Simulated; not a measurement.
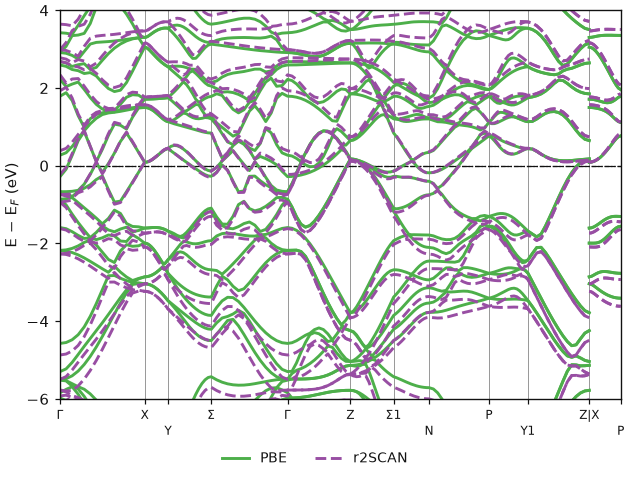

Band structures of Mo₂N, space group I4_1/amd (No. 141), 6 atoms in the primitive cell (a = 4.200 Å, c = 8.000 Å (tetragonal axes)), by two methods on the same cell. Each is counted from its own Fermi level.

What changes from one method to the other?

Answer. Both give a metal. Levels within 1 eV of the Fermi level differ by 0.04 eV on average and by 0.13 eV at most (between Σ and Γ). Filled levels 1 to 5 eV under it lie 0.16 eV deeper on average in r2SCAN than in PBE.

Settings. PBE: built-in PAW, no spin polarisation, no spin-orbit coupling, 9×9×9 k mesh, 420 eV cutoff, Fermi-Dirac smearing of 0.05 eV. r2SCAN: built-in PAW, no spin polarisation, no spin-orbit coupling, 9×9×9 k mesh, 500 eV cutoff, Fermi-Dirac smearing of 0.05 eV.

In reduced coordinates of the cell that was run, X is (0, 0, 0.5), Y is (−0.138, 0.138, 0.5), Σ is (−0.319, 0.319, 0.319), Z is (0.5, 0.5, −0.5), Σ1 is (0.319, 0.681, −0.319), N is (0, 0.5, 0), P is (0.25, 0.25, 0.25) and Y1 is (0.5, 0.5, −0.138). The cell is at 11 GPa in PBE and 8 GPa in r2SCAN. r2SCAN: the PAW data sets were made with another functional.

Wall-clock times with 6 atoms in the input: PBE band structure, 19 s; r2SCAN band structure, 31 s. They ran on 2 threads of Arm Neoverse V1. Launch command: `dft run input.yaml --threads 2 --pin off --max-ram 5632MiB --backend cpu --events-out ev --progress --plain --runs-dir out`. This isn't a like-for-like benchmark. The hosts were shared, and the program was a development build.
